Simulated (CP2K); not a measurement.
InSe: single-point calculation

InSe (R3m, 4 atoms in the cell), set up with with the settings of its input (CP2K 2026.2).

The structure derives from an entry of the Crystallography Open Database. The geometry comes from this level: r2scan-rvv10.

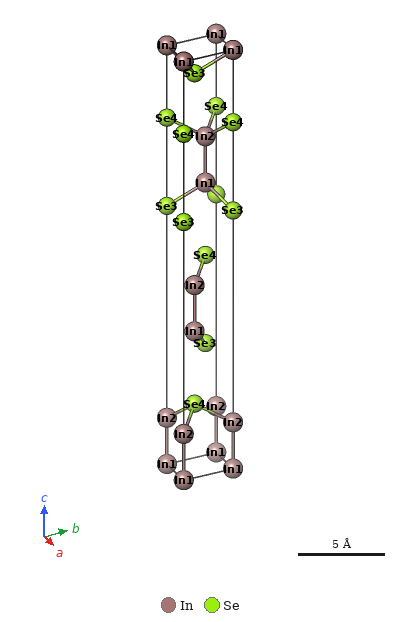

The input geometry (ball-and-stick view of the cell 3 times as large as that of the calculation, set on its symmetry axes, seen slightly off an axis; atoms are numbered from 1 in the order of the input). An atom can appear more than once, as a periodic image. Near neighbours in the periodic cell (some may lie outside the picture): In has 1 In at 2.79 Å and 3 Se at 2.64 Å; Se has 3 In at 2.64 Å.

The input:
```
&GLOBAL
 PROJECT run
 RUN_TYPE ENERGY_FORCE
 PRINT_LEVEL LOW
&END GLOBAL
&FORCE_EVAL
 METHOD QS
 STRESS_TENSOR ANALYTICAL
 &DFT
  BASIS_SET_FILE_NAME BASIS_MOLOPT
  POTENTIAL_FILE_NAME GTH_POTENTIALS
  &QS
   EXTRAPOLATION USE_GUESS
  &END QS
  &MGRID
   CUTOFF 350
   REL_CUTOFF 50
  &END MGRID
  &XC
   &XC_FUNCTIONAL PBE
   &END XC_FUNCTIONAL
  &END XC
  &KPOINTS
   SCHEME MONKHORST-PACK 5 5 5
   SYMMETRY F
   FULL_GRID F
  &END KPOINTS
  &SCF
   ADDED_MOS 10
   EPS_SCF 1e-6
   MAX_SCF 80
   &DIAGONALIZATION
   &END DIAGONALIZATION
   &MIXING
    METHOD BROYDEN_MIXING
    ALPHA 0.3
   &END MIXING
   &SMEAR
    METHOD FERMI_DIRAC
    ELECTRONIC_TEMPERATURE [K] 232
   &END SMEAR
   &PRINT
    &ITERATION_INFO
    &END ITERATION_INFO
   &END PRINT
  &END SCF
  &PRINT
   &BAND_STRUCTURE
    FILE_NAME bands.bs
    ADDED_MOS 6
    &KPOINT_SET
     UNITS B_VECTOR
     SPECIAL_POINT 0.00000000 0.00000000 0.00000000
     NPOINTS 0
    &END KPOINT_SET
    &KPOINT_SET
     UNITS B_VECTOR
     SPECIAL_POINT -0.50000000 -0.50000000 -0.50000000
     NPOINTS 0
    &END KPOINT_SET
    &KPOINT_SET
     UNITS B_VECTOR
     SPECIAL_POINT -0.50000000 -0.17936539 -0.82063461
     NPOINTS 0
    &END KPOINT_SET
    &KPOINT_SET
     UNITS B_VECTOR
     SPECIAL_POINT -0.17936539 0.17936539 -0.50000000
     NPOINTS 0
    &END KPOINT_SET
    &KPOINT_SET
     UNITS B_VECTOR
     SPECIAL_POINT 0.00000000 0.00000000 -0.50000000
     NPOINTS 0
    &END KPOINT_SET
    &KPOINT_SET
     UNITS B_VECTOR
     SPECIAL_POINT 0.00000000 0.33968269 -0.33968269
     NPOINTS 0
    &END KPOINT_SET
    &KPOINT_SET
     UNITS B_VECTOR
     SPECIAL_POINT -0.33968269 0.00000000 -0.66031731
     NPOINTS 0
    &END KPOINT_SET
    &KPOINT_SET
     UNITS B_VECTOR
     SPECIAL_POINT -0.50000000 0.00000000 -0.50000000
     NPOINTS 0
    &END KPOINT_SET
   &END BAND_STRUCTURE
  &END PRINT
 &END DFT
 &SUBSYS
  &CELL
   A 8.72519850 0.00000000 0.00000000
   B 7.79860800 3.91290201 0.00000000
   C 7.79860800 1.84674088 3.44968843
  &END CELL
  &COORD
   SCALED
   In 0.00047716 0.00047716 0.00047716
   In 0.11087040 0.11087040 0.11087040
   Se 0.61695808 0.61695808 0.61695808
   Se 0.82769436 0.82769436 0.82769436
  &END COORD
  &KIND In
   BASIS_SET DZVP-MOLOPT-GTH
   POTENTIAL GTH-PBE
  &END KIND
  &KIND Se
   BASIS_SET DZVP-MOLOPT-GTH
   POTENTIAL GTH-PBE
  &END KIND
 &END SUBSYS
 &PRINT
  &STRESS_TENSOR
  &END STRESS_TENSOR
  &FORCES
  &END FORCES
 &END PRINT
&END FORCE_EVAL
```

Machine: 2 threads of Intel Xeon (Granite Rapids), 32 GiB of memory available, shared host.

Launched with:
```bash
cp2k.psmp -i run.inp
```

Log:
```
a_texb

 CP2K| version string:                                       CP2K version 2026.2
 CP2K|            td4 dftd4_v4_2 s_dftd3 mctc-lib tblite sirius libvori libbqb l
 CP2K|            libvdwxc hdf5 trexio greenx
 CP2K| Input file name                                                   run.inp

 GLOBAL| Force Environment number                                              1
 GLOBAL| Cholesky decomposition library                                ScaLAPACK
 GLOBAL| Direct generalized diagonalization requested                          F
 GLOBAL| Matrix multiplication library                                 ScaLAPACK

 GENERATE|  Preliminary Number of Bonds generated:                             0
 GENERATE|  Achieved consistency in connectivity generation.

 *******************************************************************************
 *   ___                                                                       *
 *  /   \                                                                      *
 * [ABORT]                                                                     *
 *  \___/   The requested basis set <DZVP-MOLOPT-GTH> for element <IN> was not *
 *    |                 found in the basis set files <BASIS_MOLOPT>            *
 *  O/|                                                                        *
 * /| |                                                                        *
 *******************************************************************************

 ===== Routine Calling Stack =====

            3 read_qs_kind
            2 create_qs_kind_set
            1 CP2K
--------------------------------------------------------------------------
MPI_ABORT was invoked on rank 0 in communicator MPI_COMM_WORLD
  Proc: [[42326,0],0]
  Errorcode: 1

NOTE: invoking MPI_ABORT causes Open MPI to kill all MPI processes.
You may or may not see output from other processes, depending on
exactly when Open MPI kills them.
--------------------------------------------------------------------------
```

Outcome:

| quantity | value |
| --- | --- |
| outcome | refused by the program |
| space group (tolerance 0.01 Å) | R3m (160) |

Some settings of this run were drawn to be unusual or wrong. The program refused the input.

The CP2K run behind this (4 atoms in its input) lasted 1.6 s of wall time on 2 threads of Intel Xeon 6975P-C (Granite Rapids). The machine was shared, so the time is rough.
